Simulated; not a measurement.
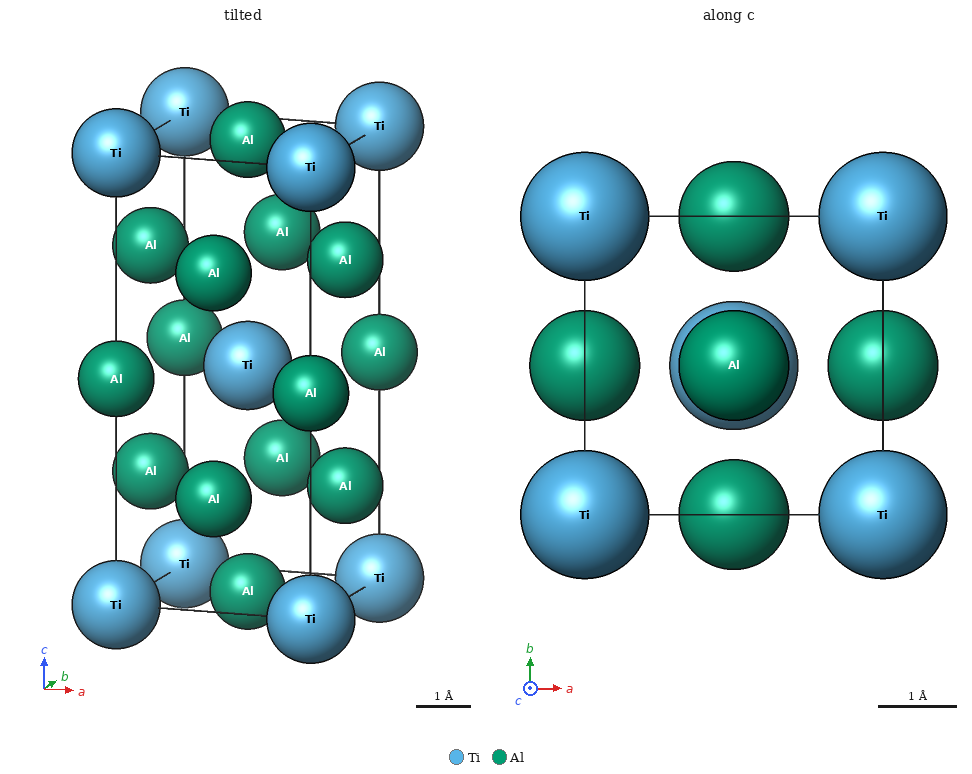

A spheres-only rendering, viewed slightly off an axis and along the c axis. The frame is the conventional unit cell; atoms at its boundary are shown with their periodic copies. Cell: a = 3.82 Å, b = 3.82 Å, c = 8.56 Å, α = 90.00°, β = 90.00°, γ = 90.00°.

The structure comes from a structure listed in the Materials Project. Earlier steps of the study may have refined or changed the cell and positions. It went into a calculation with the program.

> In words:

The material is TiAl3. The symmetry is that of I4/mmm (No. 139), on a body-centred tetragonal lattice. Counting shared atoms by their share gives 2 Ti, 6 Al, or 8 atoms. The neighbours of Ti are twelve Al in a distorted cuboctahedral arrangement at about 2.7 to 2.9 Å. Al bonds to eight Al and four Ti in a distorted cuboctahedral arrangement (about 2.7 to 2.9 Å to Al, 2.7 to 2.9 Å to Ti).

Method used: DFT r2SCAN, scalar-relativistic, plane waves, PAW. It ran with a 500 eV plane-wave basis, k-points about 0.15 Å⁻¹ apart, Gaussian smearing of 0.1 eV, no spin polarisation.

> What does the calculation say: metal or gapped?

No gap: in this calculation bands cross the Fermi level.

> Predict the Bader charges.

Ti +0.91 e; Al -0.30 e.

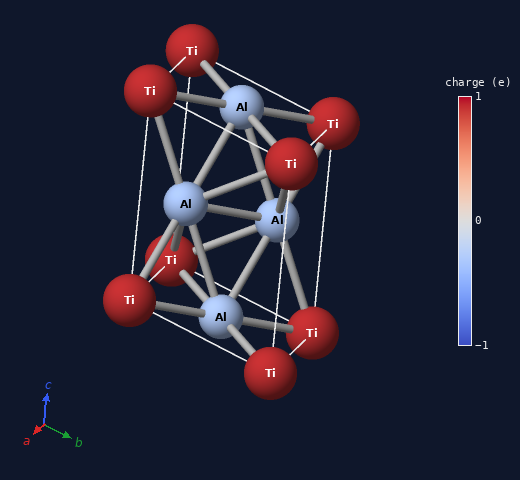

The atoms coloured by those charges. The run's cell of 4 atoms is drawn in a reduced setting, so axes and origin can differ from the first picture.

> Do the forces and the stress vanish for this geometry?

Yes. All forces vanish to within 0.01 eV/Å. The pressure is 0.0 GPa, close to zero.

A run of the r2SCAN single point behind this (4 atoms in its input) took 3.2 min on one thread of Arm Neoverse V1, with a peak memory of 1.4 GiB. Launch command: `dft run input.yaml --threads 1 --pin off --max-ram 2560MiB --backend cpu --events-out ev --progress --plain --runs-dir out`. The host was shared with other jobs. The program was a development build.
